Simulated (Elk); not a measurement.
Run report: TlCl, single-point calculation

- system: TlCl (Pm-3m, 2 atoms in the cell)
- method: DFT, PBEsol, all-electron APW+lo, Dirac cores, scalar-relativistic bands; ground state (Elk 11.2.3 (patched build))

The structure derives from an entry of the Crystallography Open Database. The run did not end well.

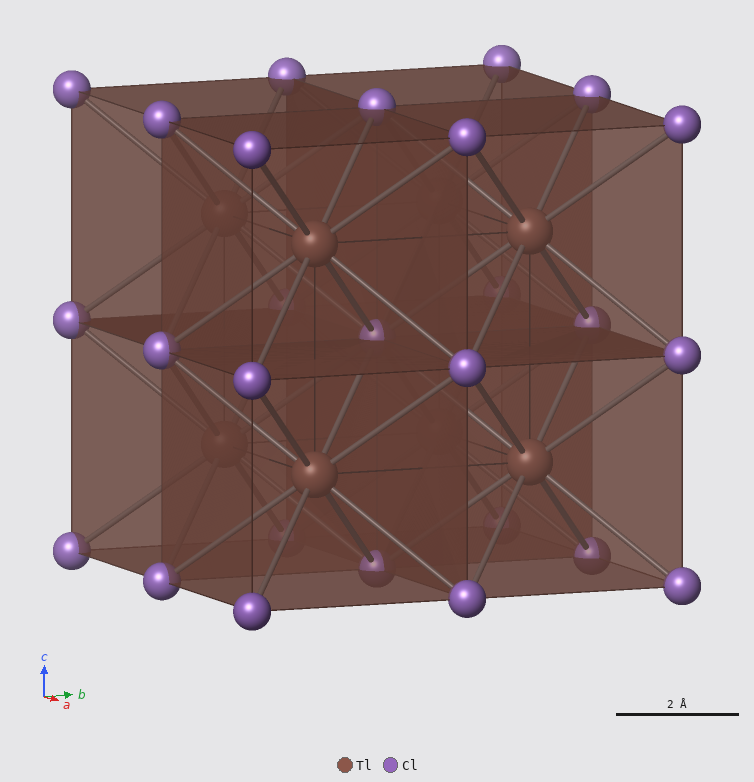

The structure (polyhedral view of the cell of the calculation, seen slightly off an axis; polyhedra are completed across the faces of the cell).

Input (elk.in)
```
tasks
  0

xctype
  22

rgkmax
  7.5

gmaxvr
  14.0

lmaxapw
  9

lmaxo
  7

lmaxi
  2

nrmtscf
  1.5

lradstp
  4

nempty
  5

epspot
  1e-06

epsengy
  0.0001

maxscl
  50

swidth
  0.001

sppath
  './'

avec
  7.24520996182 0.00000000000 0.00000000000
  0.00000000000 7.24520996182 0.00000000000
  0.00000000000 0.00000000000 7.24520996182

atoms
  3
  'Tl.in'
  1
  0.000000000000 0.000000000000 0.000000000000   0.000 0.000 0.000
  'Cl.in'
  1
  0.500000000000 0.500000000000 0.500000000000   0.000 0.000 0.000

ngridk
  8 8 8
```

Launched with:
```bash
OMP_NUM_THREADS=1 elk
```

Standard output
```
At line 872 of file readinput.f90
Fortran runtime error: End of file

Error termination. Backtrace:
#0  0x50c1a529d5e7 in list_formatted_read_scalar
	at ../../../libgfortran/io/list_read.c:2554
#1  0x50c1a13e4b77 in ???
#2  0x50c1a1380b13 in ???
#3  0x50c1a1371163 in do_tunable_update_val
	at [file]
#4  0x50c1a54e609b in ???
#5  0x50c1a54e617b in ???
#6  0x50c1a13711af in do_tunable_update_val
	at [file]
#7  0xffffffffffffffff in ???

┌─────────────────────────────────┐
│ Elk code version 11.2.3 started │
└─────────────────────────────────┘
```

What the run reported

```csv
quantity,value
outcome,ended with an error
space group (tolerance 0.01 Å),Pm-3m (221)
hardware,"1 thread of Arm Neoverse V1, 24 GiB of memory available, shared host"
peak memory,0.05 GiB
```

What went wrong

Some settings of this run were drawn to be unusual or wrong. The run ended with an error.

Time and hardware: the Elk run behind this (2 atoms in its input) lasted 0.07 s of wall time on one thread of Arm Neoverse V1. The machine was shared with other jobs.
